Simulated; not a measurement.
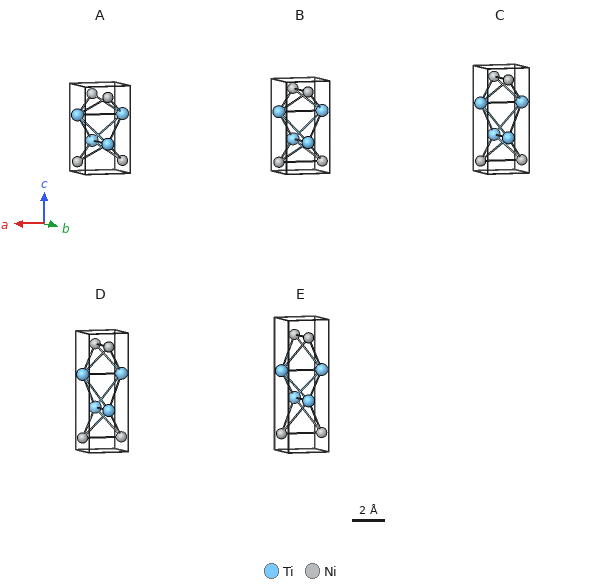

5 geometries from one relaxation of a crystal of TiNi (a generated structure, set up in P4/nmm) (coarse preliminary run), in shuffled order. The picture is a ball-and-stick view of the cell of the calculation, seen from a free direction.

Case: Cd → Ni on all its sites, cell and atoms relaxed.

Computed with DFT PBEsol, scalar-relativistic, plane waves, PAW. Settings: plane-wave cutoff 420 eV; k-point mesh 8 × 8 × 4; occupations gaussian; smearing width 0.1 eV; collinear spin; cell and atoms relaxed; force threshold 0.05 eV/Å; at most 60 steps.

**Order the frames from highest to lowest energy.**

E, D, C, B, A. They are steps 0, 3, 6, 8, 15, at +611 meV per atom, +204 meV per atom, +126 meV per atom, +32.7 meV per atom relative to the last. The largest moves relative to the cell, 0.29 Å, are those of Ti atoms. Largest moves by element: Ti 0.29 Å, Ni 0.04 Å. The drawn cell changes as follows: a = b 2.727 → 3.056 Å (+12.1 %), c 8.503 → 5.624 Å (−33.9 %); the volume changes by −17.0 %. Near-neighbour distances that change, for instance: Ni–Ti 4.454 → 2.617 Å, Ni–Ti 2.914 → 2.473 Å, Ni–Ni 2.978 → 2.583 Å, Ti–Ti 2.727 → 3.056 Å. New near contacts form, among them: Ni–Ti (4.45 → 2.62 Å). The space group stays P4/nmm (No. 129). After 13 accepted moves (15 points after the start) the energy has fallen by 611 meV per atom. Largest force component: 2.3 eV/Å at the start, 0.012 eV/Å at the end. Pressure: −13.12 GPa at the start and 0.14 GPa at the end. The SCF was repeated twice at an unchanged geometry on a basis and grid sized afresh for the cell, which shifted the energy by 5.4 meV per atom at most. The program noted that the starting moments weren't kept. The run may lie on a higher electronic state than the lowest, so the end point isn't shown to be the ground-state structure. Cost: 4.4 min on 1 thread of Intel(R) Xeon(R) Platinum 8488C (Sapphire Rapids), with other jobs on the host, peak memory 0.54 GiB.
